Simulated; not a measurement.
**A series of single points on HfN**

System: HfN (2 atoms in the cell).
Method: DFT PBEsol, scalar-relativistic, plane waves, PAW, no spin polarisation.

The 5 runs differ only in the geometry, by a strain of the cell at fixed fractional positions. Against run 3, the strain is εxx = η and εyy = η. The structure derives from a Materials Project entry.

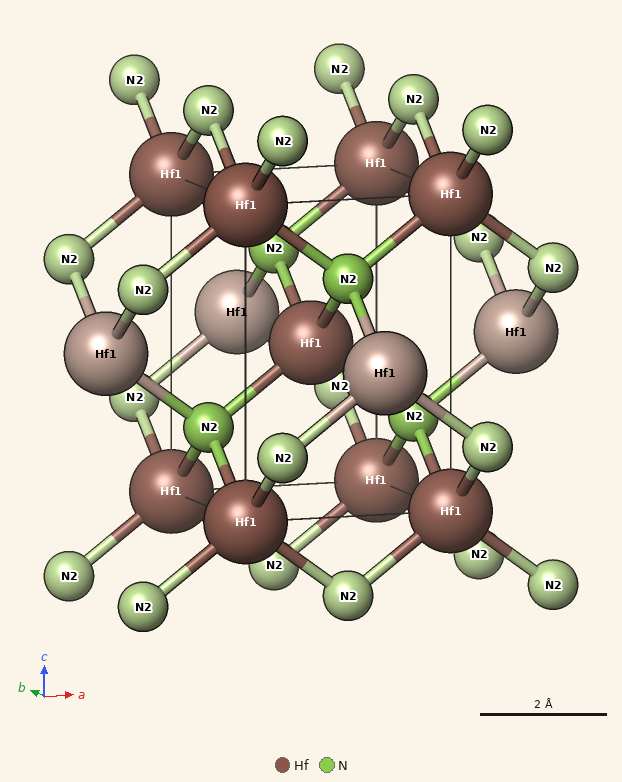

Figure 1. The structure of run 3 (ball-and-stick view of the cell 2 times as large as that of the calculation, set on its symmetry axes, seen slightly off an axis; neighbours outside the cell are drawn fainter; atoms are numbered from 1 in the order of the input). An atom can appear more than once, as a periodic image.

### Input of run 3
```yaml
crystal:
  lattice:
    - [0.0, 2.454822, 2.55301488]
    - [2.454822, 0.0, 2.55301488]
    - [2.454822, 2.454822, 0.0]
  atoms:
    - { symbol: Hf, position: [0.0, 0.0, 0.0] }
    - { symbol: "N", position: [0.75, 0.75, 0.75] }
basis:
  ecutwfc: 420
kpoints:
  mp_grid: { grid: [16, 16, 16] }
hamiltonian:
  xc: pbesol
scf:
  occupations: { method: gaussian, width: 0.15 }
output:
  forces: true
  stress: true
  eigenvalues: true
```

Command:
```bash
dft run input.yaml --threads 1 --pin off --max-ram 2560MiB --backend cpu --events-out ev --progress --plain --runs-dir out
```

Run 2 differs from it as follows:
```diff
-    - [0.0, 2.454822, 2.55301488]
-    - [2.454822, 0.0, 2.55301488]
-    - [2.454822, 2.454822, 0.0]
+    - [0.0, 2.35662912, 2.55301488]
+    - [2.35662912, 0.0, 2.55301488]
+    - [2.35662912, 2.35662912, 0.0]
```

### Results, with one run withheld

```csv
run,strain parameter η (%),"free energy per atom, from the lowest run given (meV)",pressure (GPa)
1,−8.0000,121.93,23.98
2,−4.0000,?,?
3,0.0000,0.00,−11.64
4,4.0000,125.94,−21.80
5,8.0000,340.00,−28.45
```

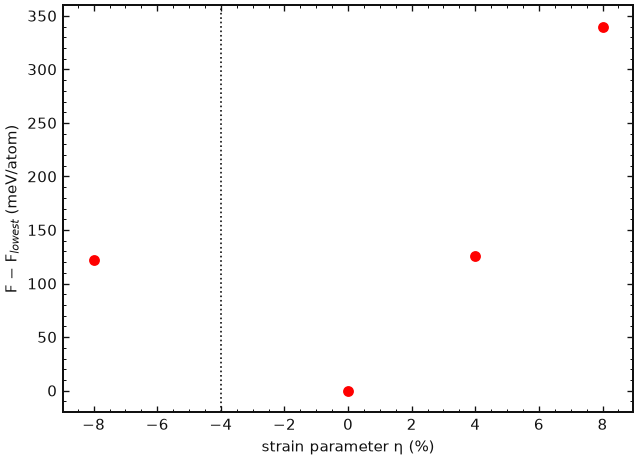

Figure 2. Free energy per atom of the runs given; the dotted line marks run 2.

Estimate the energy of run 2 from the others.

A quadratic polynomial in the coordinate, fitted to the 4 runs given, misses them by at most 7.96 meV per atom. With x = η − 1.0000, it reads F = 23.379 + 20.94 x + 3.5311 x² (meV per atom). At run 2 it gives 6.96 meV per atom, and the run itself gives −11.46. The fit has its minimum at η = −1.9651 %.

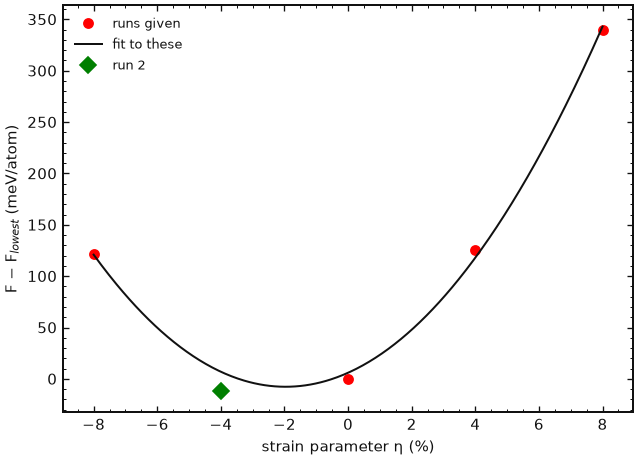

Figure 3. The fit and the withheld run.

### Output, shortened to warnings, some set-up lines, iterations and results (run 2)
```
Basis set: ecut = 420 eV, 549 PW (Γ), exchange–correlation on 48×48×48 points (8 copies of the dense FFT grid, shifted against one another)
Symmetry: 8 space group operations
k-points: 349 of 4096 (time reversal used)
Initial density: superposition of atomic densities (neutral atoms: chi_scale 0, normalization atom), corrected by the library's trained network
[...]
SCF iter   1: F=—  HF=-15979.525947 eV  |F-HF|=—  |Δ(HF+E_count)|=         —  Δρ=1.61e-2  dr2=7.73e-2  ethr=1.77e-3  ⟨swp⟩=4.6  Hψ=27463  notcnv=0
SCF iter   2: F=—  HF=-15979.508073 eV  |F-HF|=—  |Δ(HF+E_count)|=   1.79e-2  Δρ=3.32e-3  dr2=3.21e-3  ethr=2.49e-4  ⟨swp⟩=1.3  Hψ=9973  notcnv=0  defer=19
SCF iter   3: F=—  HF=-15979.507881 eV  |F-HF|=—  |Δ(HF+E_count)|=   1.92e-4  Δρ=1.56e-3  dr2=5.81e-4  ethr=1.03e-5  ⟨swp⟩=2.7  Hψ=11085  notcnv=0  defer=19
SCF iter   4: F=—  HF=-15979.507966 eV  |F-HF|=—  |Δ(HF+E_count)|=   8.46e-5  Δρ=7.45e-4  dr2=1.76e-4  ethr=1.88e-6  ⟨swp⟩=2.0  Hψ=11429  notcnv=0  defer=19
SCF iter   5: F=—  HF=-15979.507903 eV  |F-HF|=—  |Δ(HF+E_count)|=   6.26e-5  Δρ=2.91e-4  dr2=2.59e-5  ethr=5.67e-7  ⟨swp⟩=2.2  Hψ=11137  notcnv=0  defer=19
SCF iter   6: F=—  HF=-15979.507907 eV  |F-HF|=—  |Δ(HF+E_count)|=   4.32e-6  Δρ=8.84e-5  dr2=2.25e-6  ethr=8.35e-8  ⟨swp⟩=2.3  Hψ=11333  notcnv=0  defer=19
SCF iter   7: F=—  HF=-15979.507907 eV  |F-HF|=—  |Δ(HF+E_count)|=   2.52e-7  Δρ=2.55e-5  dr2=1.34e-7  ethr=7.27e-9  ⟨swp⟩=2.0  Hψ=10856  notcnv=0  defer=19
SCF iter   8: F=-15979.507907 eV  HF=-15979.507907 eV  |F-HF|=3.41e-9  |Δ(HF+E_count)|=   1.24e-7  Δρ=5.43e-6  dr2=8.27e-9  ethr=3.23e-10  ⟨swp⟩=6.0  Hψ=28566  notcnv=0
SCF 1 converged in 8 iterations: F = -15979.507907 eV  dr2 = 8.27e-9
SCF converged after 8 iterations
Free energy (F): -15979.507907 eV
Harris-Foulkes:  -15979.507907 eV  (|F-HF|=3.41e-9)
Internal energy: -15979.499735 eV  (E = F + TS)
E sigma→0 (E₀):  -15979.503821 eV
Entropy (-TS):   -0.008172 eV (-4.086 meV/atom)
Fermi energy:    18.555238 eV
--- Per-component energies (eV) ---
  E_band       = 29.047698
  E_kinetic    = 555.805094
  E_local      = -5537.829086  (includes V_loc(G=0)·N_el)
  E_nonlocal   = -1191.771806
  E_hartree    = 2573.262392
  E_xc         = -357.807439
  E_vxc        = -342.787553  (∫ρ·V_xc dr)
  E_paw        = -6930.423726  (= ΣΔE_a)
  E_vpaw       = 1399.108212  (= ΣTr[D̂ρ^β])
  E_aug_tail   = 0.000091  (compensation charges beyond the density's cutoff)
  E_ewald      = -5092.014446
  E_core_change = 1.279190  (= ΣΔE_core)
  E_smearing   = -0.008172  (= −TS)
  E_closure    = 0.000000  (closes the sum)
  Σ components = -15979.507907   (vs F -15979.507907, Δ=0.00e0)
--- Forces (eV/Å), atoms counted from 1 ---
  atom   1  Hf    -0.00000000     0.00000000     0.00000000
  atom   2  N      0.00000000     0.00000000     0.00000000
  max |Σ_I F_I| component: 5.55e-17 eV/Å
--- Stress (GPa, compression-positive) ---
        7.549512       0.000000       0.000000
        0.000000       7.549512       0.000000
        0.000000       0.000000      -5.871541
  P = ⅓ Tr σ = 3.0758 GPa (30.758 kbar)
```

Notes: Spin–orbit coupling is left out, which matters for Hf. The cell holds an odd number of electrons but the run has no spin polarisation.

Timing: 5 timed runs behind this (PBEsol single point; inputs of 2 atoms) took 10 to 22 s of wall time each (median 16 s), on one thread of Intel Xeon at 2.7 GHz. The hosts were shared, and the program was a development build.
